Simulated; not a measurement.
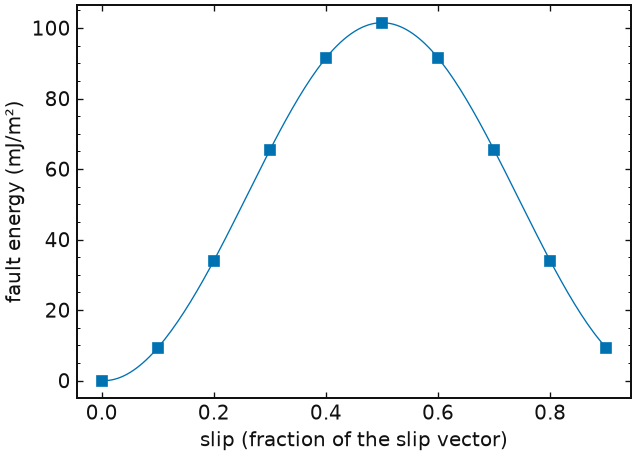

Caption: Fault energy against slip for ZrS₂, space group P-3m1 (No. 164).

The points at slip 0.6, 0.7, 0.8 and 0.9 follow from computed ones by symmetry.

The highest fault energy among the points, a lower bound to the barrier to rigid slip along this vector, is 102 mJ/m² at slip 0.5; no local minimum, hence no metastable fault, shows among the points. The spacing at cut is 2.93 Å.

How it was computed, with an electronic-structure code: rigid slide of a crystal across a plane by tilting cell vector c, one fault a cell, unrelaxed, by plane-wave density functional theory with PAW datasets, free energies less that of the undisturbed cell; scalar-relativistic. Level: PBE, no spin polarisation.

| setting | value |
| --- | --- |
| wave cutoff | 420 eV |
| k mesh | 8×8×3 |
| occupations | Gaussian |
| smearing width | 0.05 eV |
| k shift | (0, 0, 0) (mesh steps) |
| start | as given |
| height of the cut | 0 (fraction of cell vector c) |
| slip vector | (1, 0) (multiples of cell vectors a and b) |

The given structure:
```
CELL_PARAMETERS angstrom
-3.63000 0.00000 0.00000
-1.81500 -3.14367 0.00000
0.00000 0.00000 11.70000
ATOMIC_POSITIONS crystal
Zr 0.00000 0.00000 0.75000
Zr 0.00000 0.00000 0.25000
S 0.33333 0.33333 0.87460
S 0.33333 0.33333 0.37460
S 0.66667 0.66667 0.12540
S 0.66667 0.66667 0.62540
```

Note: odd k mesh can miss points on the zone edge; reference crystal is not relaxed.

Time and hardware: 6 of the runs behind this (PBE single point; inputs of 6 atoms) took 14 to 50 s of wall time each (median 43 s), on 2 threads of Intel Xeon at 2.5 GHz (Skylake/Cascade Lake). Launch command: `dft run input.yaml --threads 2 --pin off --max-ram 5120MiB --backend cpu --events-out ev --progress --plain --runs-dir out`. The hosts were shared, so the times are rough. The program was a development build.
